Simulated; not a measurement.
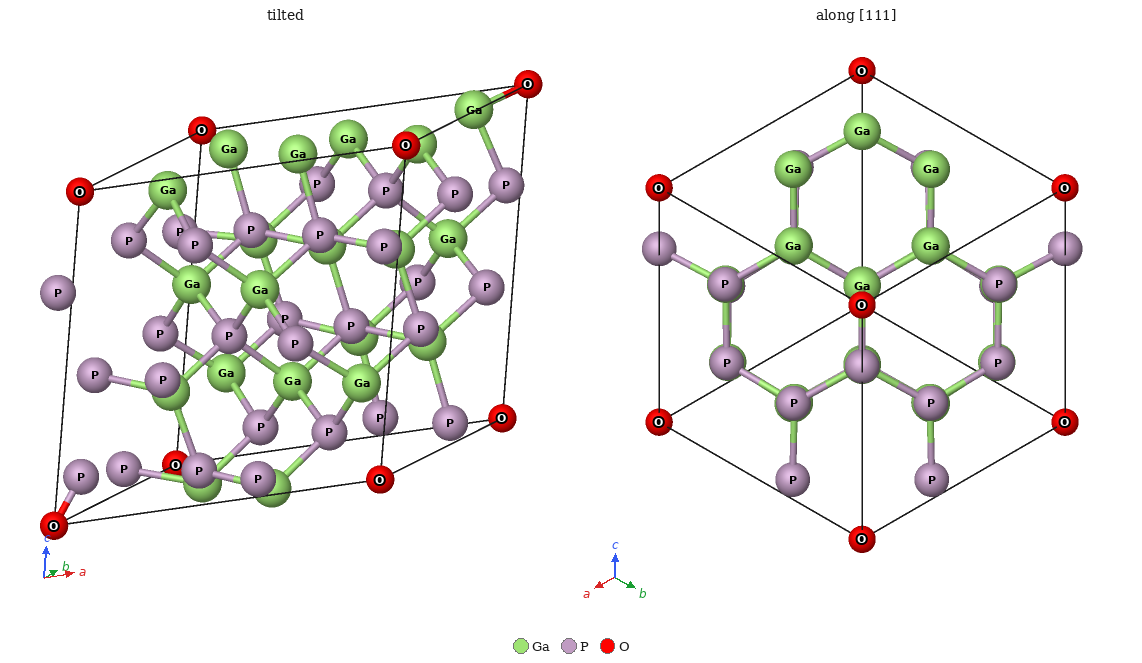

Ball-and-stick drawing of the structure, looking slightly off an axis and along [111]. The simulation cell is drawn as a box. Cell: a = 9.277 Å, b = 9.277 Å, c = 9.277 Å, α = 77.73°, β = 77.73°, γ = 77.73°.

Chemical formula Ga18P18O. Atoms per cell: 37 (18 Ga, 18 P, 1 O). The O atoms are each bonded to one Ga and one P in a bent arrangement (about 1.8 Å to Ga, 1.6 Å to P). The bonds build a three-dimensional framework.

The model was built from a structure listed in the Materials Project, repeated into a supercell with a point defect put in. The atoms were relaxed in a fixed cell with the program, DFT PBE, scalar-relativistic, plane waves, PAW.

The PBE relaxation behind this (37 atoms in its input) took 10 min of wall time on 4 threads of Intel Xeon Platinum 8375C (Ice Lake), with a peak memory of 3 GiB. The host was shared, so the time is rough. The program was a development build.
